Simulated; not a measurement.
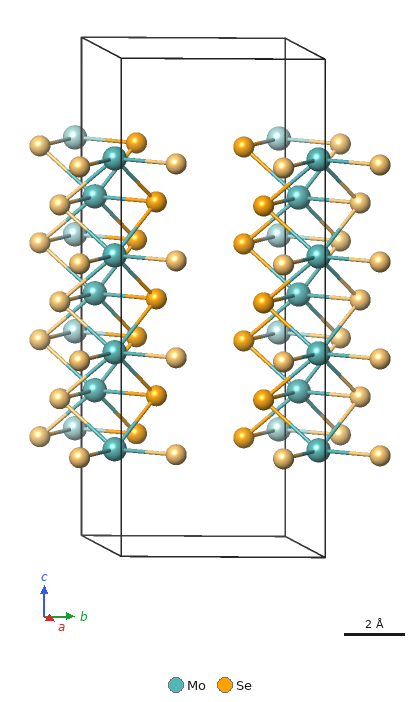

**Figure 1.** The input geometry (ball-and-stick view of the cell of the calculation, with the vacuum cut short, seen slightly off an axis; neighbours outside the cell are drawn fainter). An atom can appear more than once, as a periodic image.

Run report: MoSe2, single-point calculation (part 1 of 2)

The run: single-point calculation of MoSe2 (slab, 21 atoms in the cell). Method and program: DFT, PBEsol, plane waves, PAW, no spin polarisation.

The structure derives from an entry of the Crystallography Open Database.

### Input
```yaml
crystal:
  lattice:
    - [5.6673725651, 0.0, 0.0]
    - [1.8891241884, 6.5652401496, 0.0]
    - [0.0, 0.0, 24.8161772282]
  atoms:
    - { symbol: Mo, position: [0.8331692701, 0.0004921898, 0.302222213] }
    - { symbol: Se, position: [0.2509601332, 0.7471196005, 0.302222213] }
    - { symbol: Se, position: [0.0821039301, 0.2536882098, 0.302222213] }
    - { symbol: Mo, position: [0.3331692701, 0.0004921898, 0.368148142] }
    - { symbol: Se, position: [0.7509601332, 0.7471196005, 0.368148142] }
    - { symbol: Se, position: [0.5821039301, 0.2536882098, 0.368148142] }
    - { symbol: Mo, position: [0.8331692701, 0.0004921898, 0.434074071] }
    - { symbol: Se, position: [0.2509601332, 0.7471196005, 0.434074071] }
    - { symbol: Se, position: [0.0821039301, 0.2536882098, 0.434074071] }
    - { symbol: Mo, position: [0.3331692701, 0.0004921898, 0.5] }
    - { symbol: Se, position: [0.7509601332, 0.7471196005, 0.5] }
    - { symbol: Se, position: [0.5821039301, 0.2536882098, 0.5] }
    - { symbol: Mo, position: [0.8331692701, 0.0004921898, 0.565925929] }
    - { symbol: Se, position: [0.2509601332, 0.7471196005, 0.565925929] }
    - { symbol: Se, position: [0.0821039301, 0.2536882098, 0.565925929] }
    - { symbol: Mo, position: [0.3331692701, 0.0004921898, 0.631851858] }
    - { symbol: Se, position: [0.7509601332, 0.7471196005, 0.631851858] }
    - { symbol: Se, position: [0.5821039301, 0.2536882098, 0.631851858] }
    - { symbol: Mo, position: [0.8331692701, 0.0004921898, 0.697777787] }
    - { symbol: Se, position: [0.2509601332, 0.7471196005, 0.697777787] }
    - { symbol: Se, position: [0.0821039301, 0.2536882098, 0.697777787] }
basis:
  ecutwfc: "25.7 Ry"
kpoints:
  mp_grid: { grid: [5, 4, 1] }
hamiltonian:
  xc: pbesol
scf:
  occupations: { method: fermi_dirac, width: 0.01 }
  convergence: { dr2_threshold: 1.0e-08 }
output:
  forces: true
  eigenvalues: true
  stress: true
efield:
  axis: 3
  dipole_correction: true
  ramp_width: 0.04
```

Run on 4 threads of Arm Neoverse V2, 24 GiB of memory available, shared host.

Launch command:
```bash
dft run input.yaml --threads 4 --pin off --max-ram 10240MiB --backend cpu --events-out ev --progress --plain --runs-dir out
```

### The program's output
```
Warning: basis.ecutwfc = 349.6663132609458 eV is below the records' recommended 420 eV, and the density's cutoff is lower with it unless basis.ecutrho_ratio is high enough to keep the records' density cutoff: compare with a run at a higher cutoff
Warning: output.stress: scf.convergence.dr2_threshold = 1e-8 eV is looser than the 2.1e-9 eV advised for a printed stress (1e-10 eV for each atom of the cell: 21). What an SCF threshold leaves in a stress goes as its square root, and in the free energy as the threshold itself, and one threshold admits the most on a small cell: of the crystals measured, under no hybrid functional and no lock of the moments, on runs that ended without the residual-converged pass, on stresses that held no estimate of that error, the worst erred by over 100 MPa in a component at 1e-7 eV an atom and by under 5 at 1e-10. Set scf.convergence.dr2_threshold to 2.1e-9 eV or tighter. The threshold is an SCF's pass mark: one that does not reach it within its budget of iterations ends unconverged, or closes short of it on a stop that the run arms, and scf.convergence.dr2_threshold's page says what that costs each kind of run
Engine: dft, aarch64-unknown-linux-gnu
Pseudopotentials: kind: paw
Pseudopotential: Mo, paw, valence charge 14, recommended cutoff 420 eV (normal), Mo.paw
Pseudopotential: Se, paw, valence charge 16, recommended cutoff 420 eV (normal), Se.paw
Functional definition: PBEsol
  exchange = pbesol_x
  correlation = pbesol_c
Crystal: 21 atoms, lattice volume = 923.352 Å³
Basis set: ecut = 349.6663132609458 eV, 13775 PW (Γ), exchange–correlation on 72×90×320 points (8 copies of the dense FFT grid, shifted against one another)
Bands: 194, of which v1, the nominal top of the filled ones, is band 161 counted from 1 (160 counted from 0)
Symmetry: 1 space group operations
k-points: 11 of 20 (time reversal used)
Non-local potential: Mo, projectors of the file, l = 0: 3, l = 1: 2, l = 2: 2, l = 3: 1
Non-local potential: Se, projectors of the file, l = 0: 2, l = 1: 2, l = 2: 3, l = 3: 1
PAW form: soft (Blöchl's): semilocal exchange-correlation on the pseudo side does not see the compensation charge
PAW frozen core: Mo, regenerated for the run's functional, and the local potential with it (the file was generated under x = pbe(κ = 0.804, μ = 0.2195149727645171), c = pbe(β = 0.06672455060314922))
PAW frozen core: Se, regenerated for the run's functional, and the local potential with it (the file was generated under x = pbe(κ = 0.804, μ = 0.2195149727645171), c = pbe(β = 0.06672455060314922))
PAW one-centre angular grid: Mo, 590 points (default); XC on 64 Gauss nodes
PAW one-centre angular grid: Se, 590 points (default); XC on 64 Gauss nodes
Initial density: superposition of atomic densities (neutral atoms: chi_scale 0, normalization atom), corrected by the library's trained network
Initial wavefunctions: pseudopotential atomic-orbital guess
Functional: x = pbesol(κ = 0.804, μ = 0.12345679012345678), c = pbesol(β = 0.046)
SCF iter   1: F=—  HF=-110227.307478 eV  |F-HF|=—  |Δ(HF+E_count)|=         —  Δρ=9.03e-3  dr2=1.42e0  ethr=1.77e-3  p=0.000 e·Å  D=9.05e-14 V/Å  ΔV_dip=-0.00 eV  dr2_dipole=6.78e-8  V_vac-E_F(+/−)=4.22/4.22 eV  ⟨swp⟩=6.7  Hψ=7450  notcnv=0  defer=135
efield: sawtooth ramp at fractional position 0.9800 (placed from the atoms, in the widest stretch of the axis that holds none; the zero of the levels goes with the place), width 0.0400; the density the first Hamiltonian is built on has a dipole p = 0.000 e·Å; the dipole correction subtracts the counter field D = 9.05e-14 V/Å, which shifts the + side's vacuum level by -0.00 eV against the − side's; the planar-averaged density in the ramp window peaks in size at 3.7e-5 e/Å³
preconditioner: auto → Resta (q_TF=auto, 2.289 Å⁻¹)  ε∞=4.2  [insulator: Δε(μ)=0.129 eV  Ē_g=7.693 eV  σ=0.010 eV  W_gap=1.00  n_scr=180 (ndim 8)  ℏωp=13.7 eV  f_vac=0.499  D(μ)=0.03/eV (n_scr^D=0)  ε∞_Penn≈4.2  vacuum switching on, ρ_ref=4.3e-3 e/Å³]
SCF iter   2: F=—  HF=-110227.371579 eV  |F-HF|=—  |Δ(HF+E_count)|=   6.41e-2  Δρ=1.21e-2  dr2=3.70e0  ethr=4.40e-4  p=-0.000 e·Å  D=-1.92e-5 V/Å  ΔV_dip=0.00 eV  dr2_dipole=5.82e-6  V_vac-E_F(+/−)=4.51/4.51 eV  ⟨swp⟩=2.3  Hψ=2922  notcnv=0  defer=295  recentre
preconditioner: auto → LDOS  [metal: Δε(μ)=0.021 eV  Ē_g=7.635 eV  σ=0.010 eV  W_gap=0.47  n_scr=180 (ndim 8)  ℏωp=13.7 eV  f_vac=0.499  D(μ)=6.96/eV (n_scr^D=20)  β→1.0]
SCF iter   3: F=—  HF=-110227.201105 eV  |F-HF|=—  |Δ(HF+E_count)|=   1.70e-1  Δρ=5.90e-3  dr2=6.22e-1  ethr=4.40e-4  p=-0.000 e·Å  D=-8.09e-7 V/Å  ΔV_dip=0.00 eV  dr2_dipole=3.83e-9  V_vac-E_F(+/−)=4.32/4.32 eV  ⟨swp⟩=2.4  Hψ=2445  notcnv=0  defer=295
SCF iter   4: F=—  HF=-110227.149272 eV  |F-HF|=—  |Δ(HF+E_count)|=   5.18e-2  Δρ=1.69e-3  dr2=7.24e-2  ethr=1.93e-4  p=-0.000 e·Å  D=-5.94e-6 V/Å  ΔV_dip=0.00 eV  dr2_dipole=6.49e-9  V_vac-E_F(+/−)=4.44/4.44 eV  ⟨swp⟩=2.4  Hψ=2369  notcnv=0  defer=295
SCF iter   5: F=—  HF=-110227.145535 eV  |F-HF|=—  |Δ(HF+E_count)|=   3.74e-3  Δρ=1.08e-3  dr2=2.97e-2  ethr=2.25e-5  p=-0.000 e·Å  D=-3.98e-6 V/Å  ΔV_dip=0.00 eV  dr2_dipole=2.83e-9  V_vac-E_F(+/−)=4.45/4.45 eV  ⟨swp⟩=2.7  Hψ=2923  notcnv=0  defer=291
SCF iter   6: F=—  HF=-110227.144048 eV  |F-HF|=—  |Δ(HF+E_count)|=   1.49e-3  Δρ=3.20e-4  dr2=2.02e-3  ethr=9.22e-6  p=-0.000 e·Å  D=-2.35e-6 V/Å  ΔV_dip=0.00 eV  dr2_dipole=1.19e-9  V_vac-E_F(+/−)=4.45/4.45 eV  ⟨swp⟩=2.0  Hψ=2458  notcnv=0  defer=291
SCF iter   7: F=—  HF=-110227.144375 eV  |F-HF|=—  |Δ(HF+E_count)|=   3.27e-4  Δρ=1.60e-4  dr2=5.95e-4  ethr=6.26e-7  p=-0.000 e·Å  D=-1.56e-6 V/Å  ΔV_dip=0.00 eV  dr2_dipole=1.24e-9  V_vac-E_F(+/−)=4.44/4.44 eV  ⟨swp⟩=2.5  Hψ=2592  notcnv=0  defer=291
SCF iter   8: F=—  HF=-110227.144492 eV  |F-HF|=—  |Δ(HF+E_count)|=   1.17e-4  Δρ=5.63e-5  dr2=7.21e-5  ethr=1.85e-7  p=-0.000 e·Å  D=-5.62e-7 V/Å  ΔV_dip=0.00 eV  dr2_dipole=3.48e-10  V_vac-E_F(+/−)=4.44/4.44 eV  ⟨swp⟩=2.0  Hψ=2374  notcnv=0  defer=291
SCF iter   9: F=—  HF=-110227.144525 eV  |F-HF|=—  |Δ(HF+E_count)|=   3.35e-5  Δρ=2.27e-5  dr2=1.33e-5  ethr=2.24e-8  p=-0.000 e·Å  D=-4.58e-7 V/Å  ΔV_dip=0.00 eV  dr2_dipole=1.85e-10  V_vac-E_F(+/−)=4.44/4.44 eV  ⟨swp⟩=2.7  Hψ=2528  notcnv=0  defer=291
SCF iter  10: F=—  HF=-110227.144454 eV  |F-HF|=—  |Δ(HF+E_count)|=   7.13e-5  Δρ=1.33e-5  dr2=4.70e-6  ethr=4.12e-9  p=-0.000 e·Å  D=-2.86e-7 V/Å  ΔV_dip=0.00 eV  dr2_dipole=7.46e-11  V_vac-E_F(+/−)=4.44/4.44 eV  ⟨swp⟩=2.2  Hψ=2648  notcnv=0  defer=291
SCF iter  11: F=—  HF=-110227.144454 eV  |F-HF|=—  |Δ(HF+E_count)|=   5.02e-7  Δρ=5.31e-6  dr2=4.30e-7  ethr=1.46e-9  p=-0.000 e·Å  D=-2.54e-7 V/Å  ΔV_dip=0.00 eV  dr2_dipole=6.70e-11  V_vac-E_F(+/−)=4.43/4.43 eV  ⟨swp⟩=2.3  Hψ=2419  notcnv=0  defer=291
SCF iter  12: F=—  HF=-110227.144455 eV  |F-HF|=—  |Δ(HF+E_count)|=   5.78e-7  Δρ=2.00e-6  dr2=5.99e-8  ethr=1.34e-10  p=-0.000 e·Å  D=-1.78e-7 V/Å  ΔV_dip=0.00 eV  dr2_dipole=3.14e-11  V_vac-E_F(+/−)=4.43/4.43 eV  ⟨swp⟩=2.7  Hψ=2500  notcnv=0  defer=291
SCF iter  13: F=—  HF=-110227.144455 eV  |F-HF|=—  |Δ(HF+E_count)|=   1.35e-7  Δρ=8.46e-7  dr2=1.49e-8  ethr=1.86e-11  p=-0.000 e·Å  D=-1.39e-7 V/Å  ΔV_dip=0.00 eV  dr2_dipole=2.09e-11  V_vac-E_F(+/−)=4.43/4.43 eV  ⟨swp⟩=2.8  Hψ=2611  notcnv=0  defer=291
SCF iter  14: F=-110227.144455 eV  HF=-110227.144455 eV  |F-HF|=1.76e-9  |Δ(HF+E_count)|=   1.60e-8  Δρ=4.34e-7  dr2=3.26e-9  ethr=3.11e-12  p=-0.000 e·Å  D=-9.20e-8 V/Å  ΔV_dip=0.00 eV  dr2_dipole=8.55e-12  V_vac-E_F(+/−)=4.43/4.43 eV  ⟨swp⟩=15.1  Hψ=10077  notcnv=0
SCF 1 converged in 14 iterations: F = -110227.144455 eV  dr2 = 3.26e-9
  greatest PAW one-centre occupation: 1.000 electrons in one spin orbital (limit 2), on the Se atom at site 4 (counted from 0), in its partial waves of l = 2
```

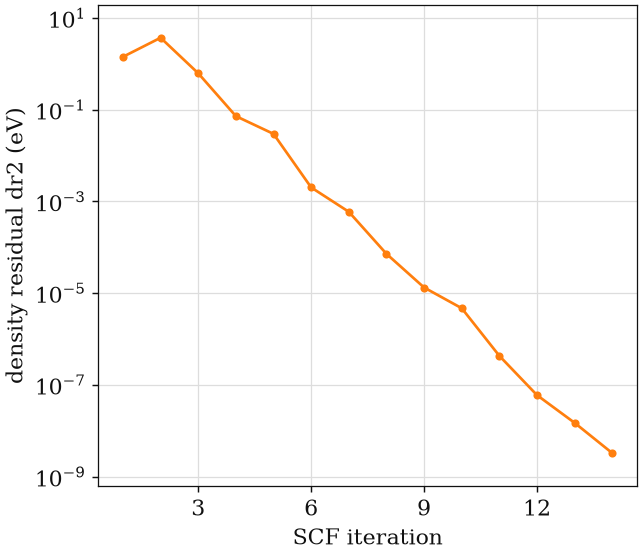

**Figure 2.** Convergence of the self-consistent field: density residual dr2 against the SCF iteration. The residual comes down, with one marked jump up, by a factor of about 2.5, at step 2.

```
SCF converged after 14 iterations
Free energy (F): -110227.144455 eV
Harris-Foulkes:  -110227.144455 eV  (|F-HF|=1.76e-9)
Internal energy: -110227.144414 eV  (E = F + TS)
E sigma→0 (E₀):  -110227.144435 eV
Entropy (-TS):   -0.000041 eV (-0.002 meV/atom)
Fermi energy:    3.280175 eV
Dipole field:    D = 0.000002 V/Å  (p = 0.000009 e·Å, saw-weighted, corrected)
Work function:   Φ+ = 4.4342 eV   Φ− = 4.4343 eV
Levels:          The Fermi level and band energies are counted from a zero that moves with the ramp; work functions are not
--- Per-component energies (eV) ---
  E_band       = -8630.467840
  E_kinetic    = 4745.389697
  E_local      = -347591.401712  (includes V_loc(G=0)·N_el)
  E_nonlocal   = -7272.736887
  E_hartree    = 171214.882735
  E_xc         = -2718.739790
  E_vxc        = -2966.035937  (∫ρ·V_xc dr)
  E_paw        = -48161.591437  (= ΣΔE_a)
  E_vpaw       = 2024.549936  (= ΣTr[D̂ρ^β])
  E_aug_tail   = 0.010603  (compensation charges beyond the density's cutoff)
  E_efield     = 0.000000  (sawtooth field / dipole correction)
  E_vefield    = 0.000000  (∫n·V_field dr)
  E_ewald      = 119541.458975
  E_core_change = 15.583401  (= ΣΔE_core)
  E_smearing   = -0.000041  (= −TS)
  E_closure    = 0.000000  (closes the sum)
  Σ components = -110227.144455   (vs F -110227.144455, Δ=0.00e0)
--- Forces (eV/Å), atoms counted from 1 ---
  atom   1  Mo     0.91770922    -0.02539033     1.94422539
  atom   2  Se    -0.65179439     0.60025174    -0.54640876
  atom   3  Se    -0.62130142    -0.62456606    -0.47961735
  atom   4  Mo     0.51138238     0.06883259     0.01222384
  atom   5  Se    -0.03260295     0.19687307    -0.48820553
  atom   6  Se    -0.05407989    -0.21321729    -0.48928994
  atom   7  Mo    -0.10557188    -0.00034578     0.13189331
  atom   8  Se     0.05217439    -0.00239445    -0.01466992
  atom   9  Se     0.02937337    -0.00098436    -0.01381758
  atom  10  Mo    -0.20253079     0.02076367    -0.00000178
  atom  11  Se     0.05422030    -0.03905977    -0.00000131
  atom  12  Se     0.05772654     0.02017204    -0.00000131
  atom  13  Mo    -0.10557192    -0.00034581    -0.13189515
  atom  14  Se     0.05217639    -0.00239618     0.01467092
  atom  15  Se     0.02937533    -0.00098266     0.01381855
  atom  16  Mo     0.51138213     0.06883257    -0.01222353
  atom  17  Se    -0.03260423     0.19687160     0.48820747
  atom  18  Se    -0.05408110    -0.21321583     0.48929187
  atom  19  Mo     0.91770952    -0.02539031    -1.94422499
  atom  20  Se    -0.65179400     0.60025211     0.54640815
  atom  21  Se    -0.62130103    -0.62456641     0.47961683
  max |Σ_I F_I| component: 5.84e-6 eV/Å
--- Stress (GPa, compression-positive) ---
       -2.019529      -0.030326       0.000000
       -0.030326      -1.314922       0.000000
        0.000000       0.000000      -0.526606
  P = ⅓ Tr σ = -1.2870 GPa (-12.870 kbar)
--- Band table (eV; the first three rows and the last of 11) ---
```

The run behind this (21 atoms in its input) took 57 s of wall time on 4 threads of Arm Neoverse V2. The machine was shared, and the program was a development build.
